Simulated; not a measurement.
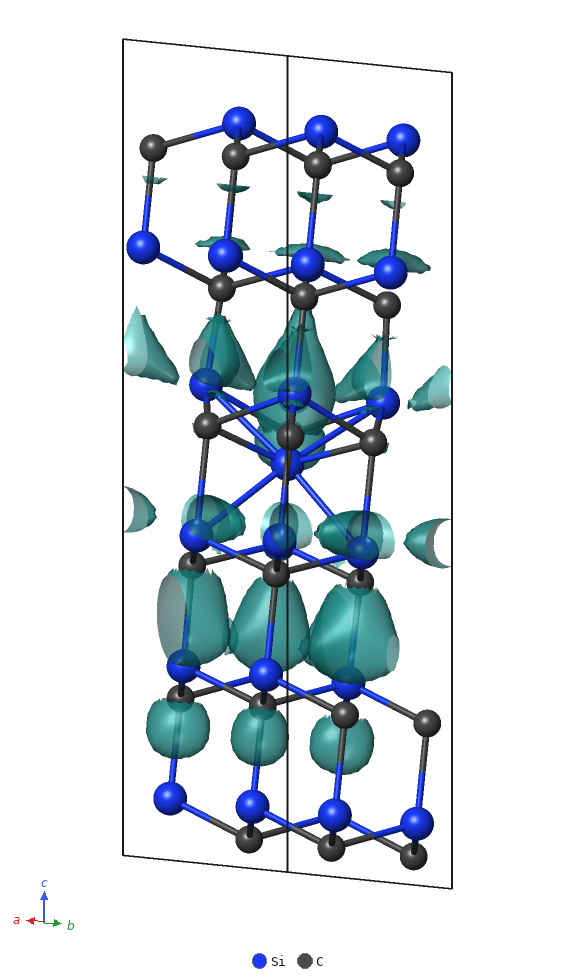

*Interstitial Si in SiC (48-site supercell, charge +1 at the neutral defect's positions). Change of density from the neutral defect, for each electron removed, positive where density is lost: teal surfaces at +0.006, none at −0.006 1/Å³, in the supercell (defect at the centre) seen along [110] (the regions close to the nuclei are left out). Cores are masked to 0.8 Å (Si) and 0.6 Å (C).*

Host space group Cmc2_1; k mesh 2×2×2, Gaussian smearing of 0.05 eV; spin-polarised; the charge is compensated by a uniform background, with no correction for the cell's size. The Si atom has relaxed 0.5 Å away from where it was put; distances are from its end position. Periodic copies of the defect are only 6.2 Å apart, so its states may overlap. The defect started at one place with small seeded moments; other sites and spin states weren't tried.

All numbers below come from an electronic-structure code, DFT PBE, scalar-relativistic, plane waves, PAW.

The plotted fields are those of the smooth pseudo-waves, so they aren't physical inside the PAW spheres.

Q: Where does the charge come from or go?

A: The map is the change of the whole density, so it holds the host's screening as well as the carrier: about 10 % of it stands above the even share that like atoms far from the site hold, and about 15 % lies on the four atoms within 1.9 Å of the site, out of 49.
- Shares are sums over atomic cells sized by the Bader volumes.
- The moment goes from 0.5 to 0.5 μB; a value that isn't whole means levels partly filled, by the smearing or over the k-points.
- The charged cell has no gap at its Fermi level and the moment changes by less than the charge: the charge is exchanged largely with partly filled bands or levels, so in this small cell it isn't a clean charge state of the defect, whatever the isolated defect does.
- The neutral cell has no gap at its Fermi level: its highest electrons sit in a partly filled band, so moments needn't be whole; PBE's narrow gaps, its spreading of carriers and the small cell can add to this.

Timing: 4 timed runs behind this (inputs of 48 to 49 atoms) took 5.1 s to 3.9 min of wall time each, on 4 threads of Arm Neoverse V1. Launch command: `dft run input.yaml --threads 4 --pin off --max-ram 10240MiB --backend cpu --events-out ev --progress --plain --runs-dir out`. The machines were shared, so the times are rough. The program was a development build.
